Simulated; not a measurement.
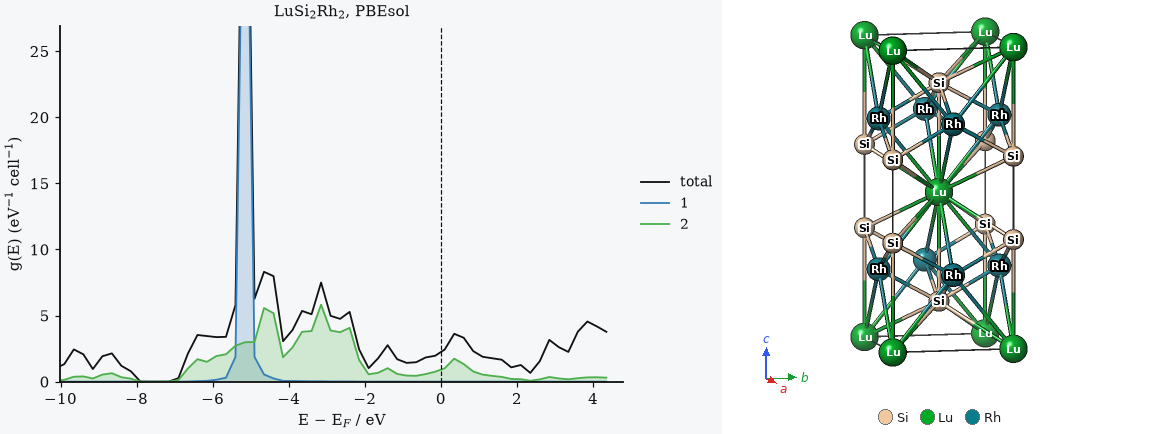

Density of states, beside the structure. Energies are counted from the Fermi level. The partial curves are projected on Löwdin-orthogonalised atomic shells.

The material is LuSi2Rh2, space group I4/mmm (No. 139), 5 atoms in the cell, a database entry, rescaled.

Method: DFT with PBEsol, PAW plane waves, no spin polarisation, 9×9×9 k mesh, 420 eV cutoff.

Q: Assign each number in the legend. The candidates: Lu 4f, Rh 4d.

A: 1 is Lu 4f; 2 is Rh 4d.

Q: Metal or insulator, and how many states lie at the Fermi level?

A: It is a metal. The density of states at the Fermi level is about 2.2 per eV and cell (mean within 0.25 eV), or 0.44 per atom.

The atoms aren't at rest in this cell (largest force 3.2 eV/Å), so the relaxed material can differ. The cell is at 7 GPa in this functional. Spin-orbit coupling is left out, which matters for Lu.

Time and hardware: the run behind this (5 atoms in its input) took 45 s of wall time on one thread (processor not recorded). The program was a development build.
